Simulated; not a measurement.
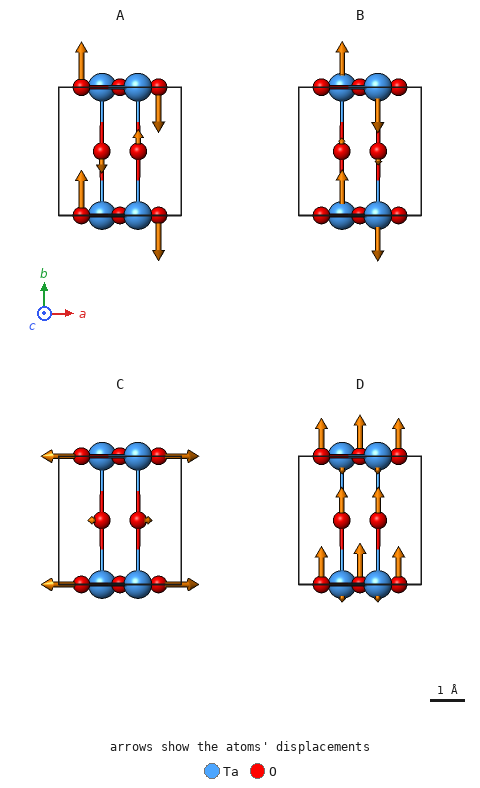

Four optical modes of solid Ta2O5 at the zone centre, in no order. The orange arrows are the displacements of the atoms (eigenvector over the root of the mass), of arbitrary overall length and sign. The picture is a ball-and-stick view of the cell of the calculation, seen along the c axis.

Method: DFT r2SCAN, scalar-relativistic, plane waves, PAW. Settings: plane-wave cutoff 500 eV; k-point mesh 6 × 6 × 4; occupations gaussian; smearing width 0.05 eV; no spin polarisation.

Frequencies are those without the non-analytic (LO–TO) term.

> Rank the modes by frequency, softest first.

B (35i cm⁻¹), D (61 cm⁻¹), A (251 cm⁻¹), C (676 cm⁻¹). B, B_g: The O (1g) atoms stay at rest; the O (2m) atoms hardly move; all motion is along b; atoms of one kind move against one another, with no net shift of any sublattice; it stretches the O–Ta bonds (1.93 Å). D, A_u: The O (1g) and O (2m) and O (2n) sublattices move against the Ta sublattice, along b; it stretches the O–Ta bonds (1.93 Å); the kinetic energy is shared as O 82 %, Ta 18 %. A, B_g: The O (1g) atoms stay at rest; the Ta atoms hardly move; all motion is along b; atoms of one kind move against one another, with no net shift of any sublattice; it mainly bends the O–Ta bonds. C, A_g: The O (1g) atoms stay at rest; the Ta atoms hardly move; all motion is along a; atoms of one kind move against one another, with no net shift of any sublattice; of the bonds it mainly stretches O–Ta, some lengthening while others shorten; the kinetic energy is shared as O 99 %, Ta 1 %.

The r2SCAN phonon run behind this needed 2.9 min of wall time on 2 threads of Intel Xeon 6975P-C (Granite Rapids), with a peak memory of 0.94 GiB. Launch command: `dft run input.yaml --threads 2 --pin off --max-ram 5120MiB --backend cpu --events-out ev --progress --plain --runs-dir out`. The host was shared, so the time is rough. The program was a development build.
